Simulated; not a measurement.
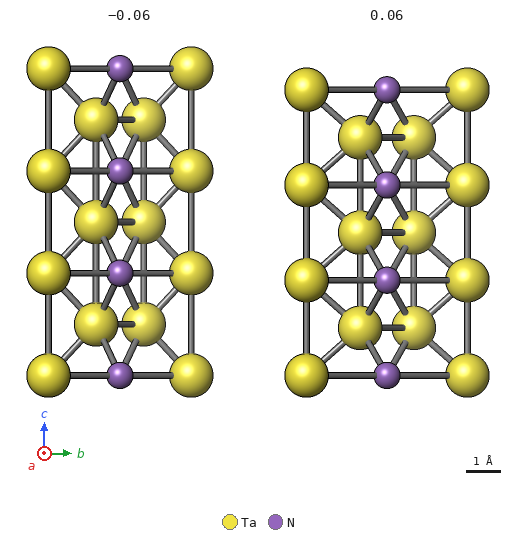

Crystalline TaN (set up in P6/mmm), under biaxial strain in the a–b plane (c relaxed, atoms fixed by symmetry), with energies (extrapolated to zero smearing) counted from the relaxed crystal, which is the row at zero. The picture shows the first and the last member. The picture is a ball-and-stick view of the cell of the calculation, repeated 1 × 1 × 3 with one cell outlined, seen along the a axis.

Computed with an electronic-structure code: DFT PBEsol, scalar-relativistic, plane waves, PAW. Settings: plane-wave cutoff 420 eV; k-point mesh 12 × 12 × 12; occupations gaussian; smearing width 0.1 eV; no spin polarisation; force threshold 0.008 eV/Å.

| strain | energy (meV/atom) | a (Å) | c (Å) |
| --- | --- | --- | --- |
| −0.06 | 132.23 | 4.893 | 3.037 |
| −0.04 | 59.76 | 4.997 | 2.982 |
| −0.02 | ? | ? | ? |
| 0.0 | 0.00 | 5.205 | 2.904 |
| 0.02 | 14.22 | 5.309 | 2.875 |
| 0.04 | 55.25 | 5.413 | 2.850 |
| 0.06 | 120.43 | 5.517 | 2.828 |

### Estimate the missing row from the others, and compare with the calculation.

A parabola through three neighbouring rows (−0.06, −0.04, 0.0) gives, with Lagrange weights, (−0.3333)(132.23) + (1.0000)(59.76) + (0.3333)(0.00) = 15.69 meV/atom. The calculation gives 14.93 meV/atom (a = 5.101 Å, c = 2.938 Å). The estimate is 0.76 meV/atom too high. From the first member to the last: Ta–Ta 2.825 → 3.185 Å, N–Ta 2.446 → 2.759 Å, Ta–Ta 3.207 → 3.485 Å.

The whole series:

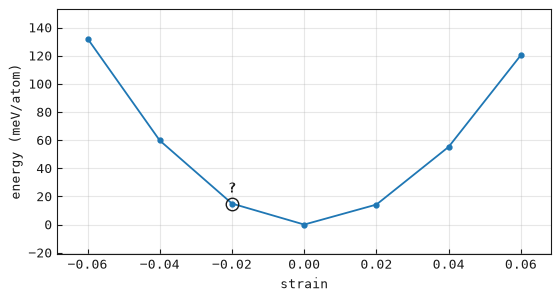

Whether another phase lies lower wasn't checked.

Wall time of the runs with 6 atoms in the input, where recorded: PBEsol single point, 14 s on one thread of Arm Neoverse V1; PBEsol cell relaxation (6 runs), 65 s to 2.4 min each on one thread of Arm Neoverse V2. Launch command: `dft run input.yaml --threads 1 --pin off --max-ram 2560MiB --backend cpu --events-out ev --progress --plain --runs-dir out`. This isn't a like-for-like benchmark. The hosts were shared with other jobs. The program was a development build.
